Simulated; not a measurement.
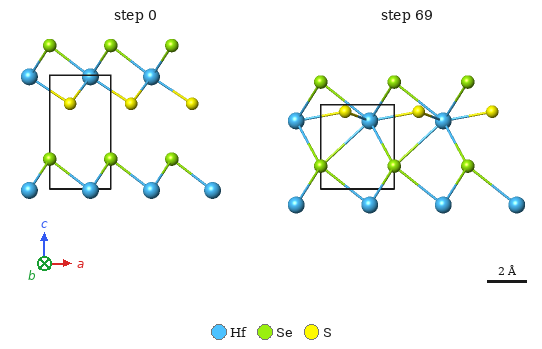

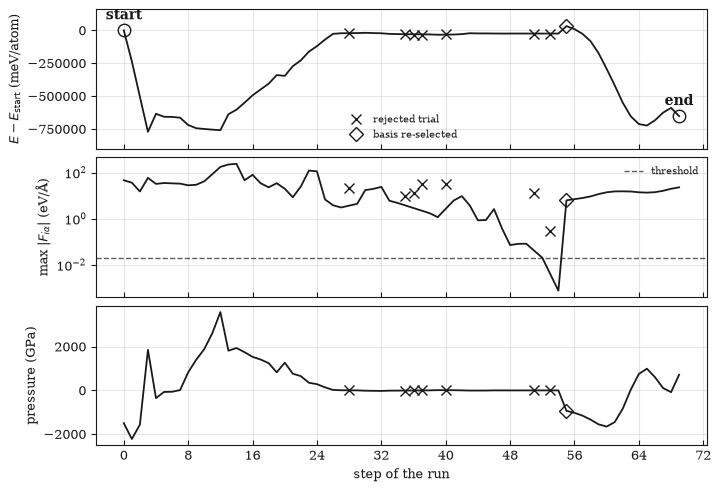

First and last geometry of a relaxation of a crystal of HfSeS (set up in P3m1), with the history of the run. The picture is a ball-and-stick view of the cell of the calculation, repeated 2 × 1 × 1 with one cell outlined, seen along the b axis.

The calculation used DFT PBE+D3(BJ), scalar-relativistic, plane waves, PAW; settings changed.

The input:
```yaml
crystal:
  lattice:
    - [3.6688789272, 0.0, 0.0]
    - [-1.8344394636, 3.1773423544, 0.0]
    - [0.0, 0.0, 5.9117873743]
  atoms:
    - { symbol: Hf, position: [0.6666666667, 0.3333333333, 0.9871598239] }
    - { symbol: Se, position: [0.0, 0.0, 0.2628211352] }
    - { symbol: S, position: [0.3333333333, 0.6666666667, 0.7500190409] }
basis:
  ecutwfc: "50 eV"
kpoints:
  mp_grid: { grid: [12, 12, 6] }
hamiltonian:
  xc: pbe
  dispersion: d3bj
scf:
  occupations: { method: gaussian, width: 0.02 }
  max_iter: 50
output:
  forces: true
  eigenvalues: true
  stress: true
relax:
  adjacent_minimum: "off"
  f_tol: 0.02
  max_steps: 70
  cell: { stress_tol: 0.1 }
```

Run as
```bash
dft run input.yaml --threads 2 --pin off --max-ram 5120MiB --backend cpu --events-out ev --progress --plain --runs-dir out
```

What do the curves and the structures tell?

Answer. The relaxation stopped without meeting its thresholds, so the last structure isn't shown to be converged. The input was poor on purpose: a cutoff far too low. After 61 accepted moves (69 points after the start) the energy has fallen by 651588 meV per atom. The largest force component goes from 47 to 23 eV/Å. The pressure goes from −1498.00 to 716.66 GPa. The line search rejected the trial steps at points 28, 35, 36, 37, 40, 51, 53 of the run, counted from 0. At 1 point the geometry stayed and the basis and grid were re-selected for the new cell (energy shift of 56763 meV per atom at most each time). The largest move relative to the cell is that of Hf1, 0.78 Å along −c. By element the largest moves are Hf 0.78 Å, S 0.74 Å, Se 0.04 Å. The volume changes by +7.3 %, with a = b 3.669 → 4.418 Å (+20.4 %), c 5.912 → 4.377 Å (−26.0 %). Among the contacts that change: Hf1–Se2 4.777 → 3.471 Å, Se2–S3 3.698 → 2.982 Å, Hf1–Se2 (another image) 2.673 → 3.255 Å, Hf1–S3 2.540 → 2.595 Å. New near contacts form: Hf1–Se2 (4.78 → 3.47 Å). Among the angles between lasting bonds that change: Se2–Hf1–S3 175.9° → 131.0°, Se2–Hf1–S3 90.3° → 60.0°, S3–Hf1–S3 92.5° → 116.7°. The space group stays P3m1 (No. 156). The run took 92 s on 2 threads of Intel(R) Xeon(R) Platinum 8488C (Sapphire Rapids), with other jobs on the host, peak memory 0.39 GiB.

Limits of the set-up: the cutoff lies below the recommended one.
